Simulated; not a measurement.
# V3O5: what the fields show

Input

```
crystal:
  lattice:
    - [5.0163170917, -2.48417931, 0.0]
    - [5.0163170917, 2.48417931, 0.0]
    - [-2.6465527487, 0.0, 6.4846425363]
  atoms:
    - { symbol: V, position: [0.0, 0.0, 0.5], spin: 1.43 }
    - { symbol: V, position: [0.3753592781, 0.3656874264, 0.279457945], spin: 1.43 }
    - { symbol: V, position: [0.6343125736, 0.6246407219, 0.220542055], spin: 1.43 }
    - { symbol: V, position: [0.0, 0.0, 0.0], spin: 1.43 }
    - { symbol: V, position: [0.3656874264, 0.3753592781, 0.779457945], spin: 1.43 }
    - { symbol: V, position: [0.6246407219, 0.6343125736, 0.720542055], spin: 1.43 }
    - { symbol: O, position: [0.1946719068, 0.8053280932, 0.25] }
    - { symbol: O, position: [0.8053280932, 0.1946719068, 0.75] }
    - { symbol: O, position: [0.6575601254, 0.9555622835, 0.3372095941] }
    - { symbol: O, position: [0.9555622835, 0.6575601254, 0.8372095941] }
    - { symbol: O, position: [0.3424398746, 0.0444377165, 0.6627904059] }
    - { symbol: O, position: [0.0444377165, 0.3424398746, 0.1627904059] }
    - { symbol: O, position: [0.5773866068, 0.2605196165, 0.0553407634] }
    - { symbol: O, position: [0.2605196165, 0.5773866068, 0.5553407634] }
    - { symbol: O, position: [0.4226133932, 0.7394803835, 0.9446592366] }
    - { symbol: O, position: [0.7394803835, 0.4226133932, 0.4446592366] }
basis:
  ecutwfc: 500
kpoints:
  mp_grid: { grid: [8, 8, 6] }
hamiltonian:
  xc: r2scan
scf:
  occupations: { method: gaussian, width: 0.1 }
output:
  forces: true
  stress: true
  eigenvalues: true
  populations: true
  write_density: true
  write_potential: true
  elf: true
  volumetric_format: npy
magnetization:
  spin_polarized: true
relax:
  adjacent_minimum: "off"
  f_tol: 0.01
  max_steps: 80
  cell: { stress_tol: 0.05 }
```

Command:

```sh
dft run input.yaml --threads 4 --pin off --max-ram 10240MiB --backend cpu --events-out ev --progress --plain --runs-dir out
```

Below, planes, directions and counts refer to the conventional cell (a = 10.03 Å, b = 4.97 Å, c = 7.00 Å, α = 90.00°, β = 112.21°, γ = 90.00°).

The fields are those of the run's last geometry, not of the input's.

Space group C2/c; a cell that goes back to a database of computed crystals (as listed there, or changed since), not necessarily the ambient phase; started from the database_9 prototype, which need not be the ambient phase; spin-polarised.

Method: DFT r2SCAN, scalar-relativistic, plane waves, PAW.

The density is the valence pseudo-density of a PAW calculation; it isn't the true density close to the nuclei.

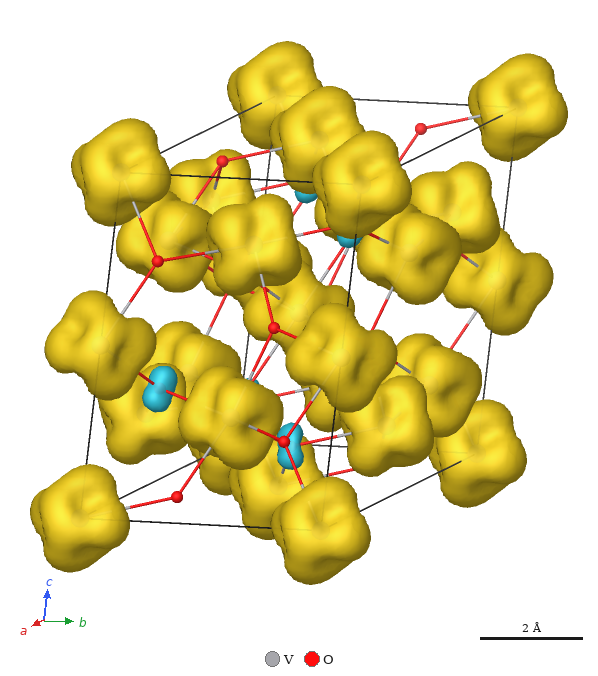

Figure 1. Isosurfaces of the magnetisation density (up minus down) at +0.1 (yellow) and −0.1 e/Å³ (cyan), seen slightly off an axis. Sticks mark near contacts.

Question: Describe the spin distribution.

Answer: The largest spin moments sit on V: +1.4 μB (×4) and +1.2 μB (×8) in one cell of 32 atoms, with smaller moments on O (up to −0.08 μB): parallel main moments (a ferromagnetic arrangement) in this solution. The cell of the calculation (16 atoms) carries 10.0 μB of net spin moment.

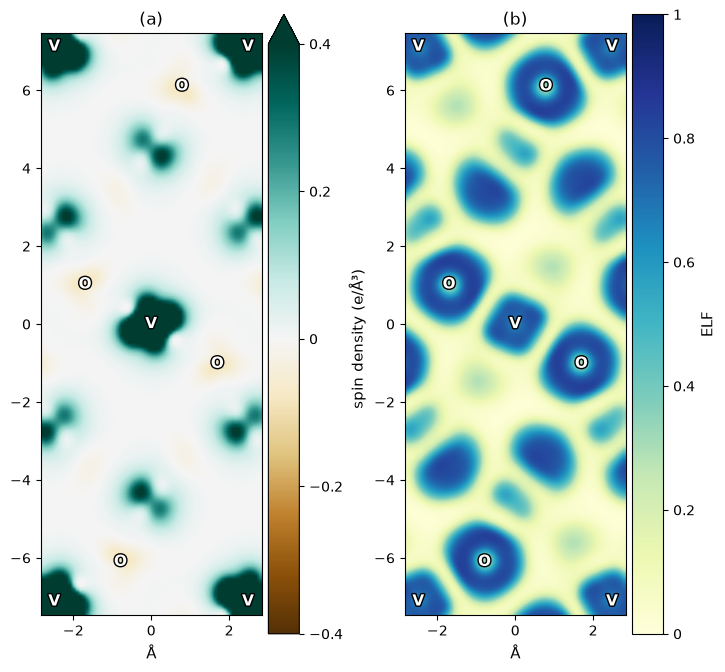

Figure 2. (a) spin density (up minus down); (b) electron localisation function on the (101) plane of the conventional cell.

Question: Describe what can be read from this map.

Answer: The section cuts through V and O sites. Atoms just off the plane (V, 0.7 Å away and O, 0.7 Å away) can leave unmarked features too. V–O (1.98 Å): the ELF peaks at about 0.85 in the valence shell of O, 0.6 Å from its nucleus, and is about 0.15 at the midpoint; no localised pair shows between them. The features right at V lie inside the PAW spheres, where the map follows smoothed inner orbitals and isn't to be read closely.

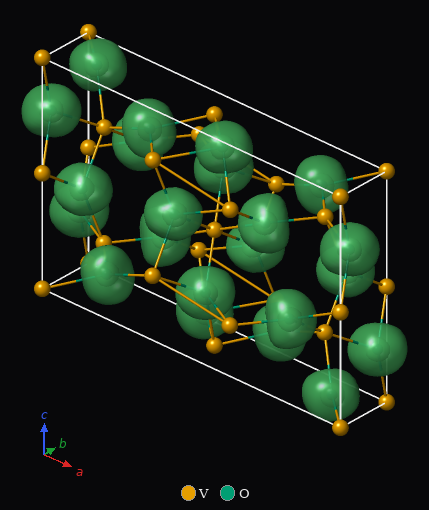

Figure 3. Isosurface of the ELF at 0.7 (green), seen slightly off an axis. Core shells and regions of very low density are left out. Sticks mark near contacts.

Question: Describe the localisation domains.

Answer: At this value the surface marks out 20 regions wrapped around O (the valence shell of each), counted in one cell of 32 atoms. Any copies at cell faces, edges or corners count once.


V–O (1.82 Å): the ELF peaks at about 0.85 in the valence shell of O, 0.6 Å from its nucleus, and is about 0.20 at the midpoint: no shared electron pair shows on this line. V–V (2.78 Å): the ELF is about 0.10 at the midpoint; no shared electron pair shows on this line.

Question: Does the calculation give a band gap?

Answer: It has no gap at the Fermi level in this calculation; for some compounds with open d or f shells that is a failure of the functional, or of the magnetic order tried, and not a property.

Cost: the r2SCAN cell relaxation behind this (16 atoms in its input) needed 15 min of wall time on 4 threads of Intel Xeon Platinum 8375C (Ice Lake), with a peak memory of 3.3 GiB. The host was shared with other jobs. The program was a development build.
